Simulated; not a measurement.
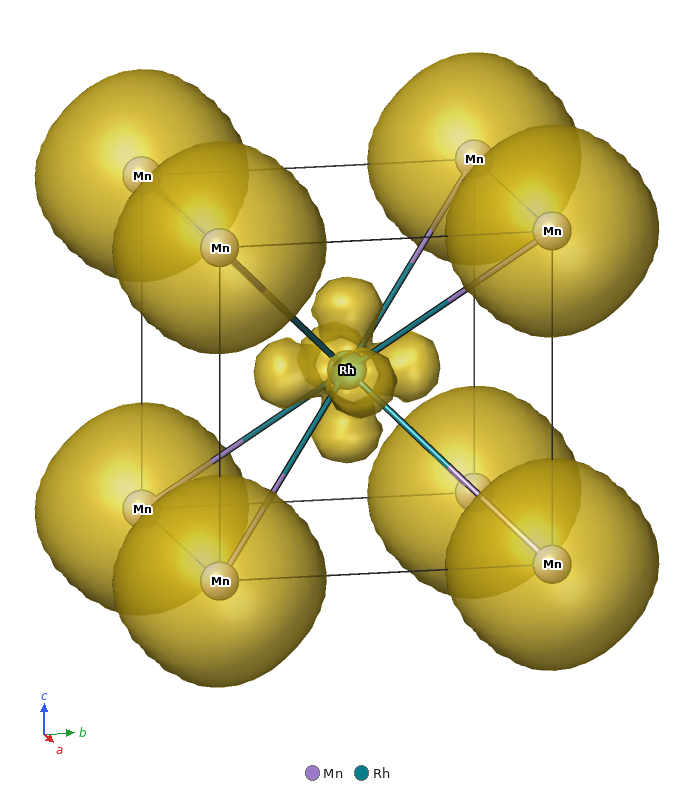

The picture shows: MnRh. Isosurfaces of the magnetisation density (up minus down) at +0.2 (yellow) and −0.2 e/Å³ (cyan), seen slightly off an axis. Sticks mark near contacts.

Space group Pm-3m; computed pressure about 5 GPa in this cell; spin-polarised.

Method: DFT r2SCAN, scalar-relativistic, plane waves, PAW.

```xyz
2
Lattice="2.9983 0.0000 0.0000 0.0000 2.9983 0.0000 0.0000 0.0000 2.9983" Properties=species:S:1:pos:R:3 pbc="T T T"
Mn    0.0000    0.0000    0.0000
Rh    1.4992    1.4992    1.4992
```

**Describe the spin distribution.**

The spin density sits on Mn: +3.7 μB in one cell of 2 atoms, with smaller moments on other sites: Rh (up to +0.48 μB): parallel moments (a ferromagnetic arrangement) in this solution. The cell of the calculation (2 atoms) carries 4.1 μB of net spin moment. Only one sign reaches the isovalue.

Run time: the run behind this (2 atoms in its input) took 93 s of wall time on one thread of Arm Neoverse V1, with a peak memory of 0.52 GiB. The host was shared, and the program was a development build.
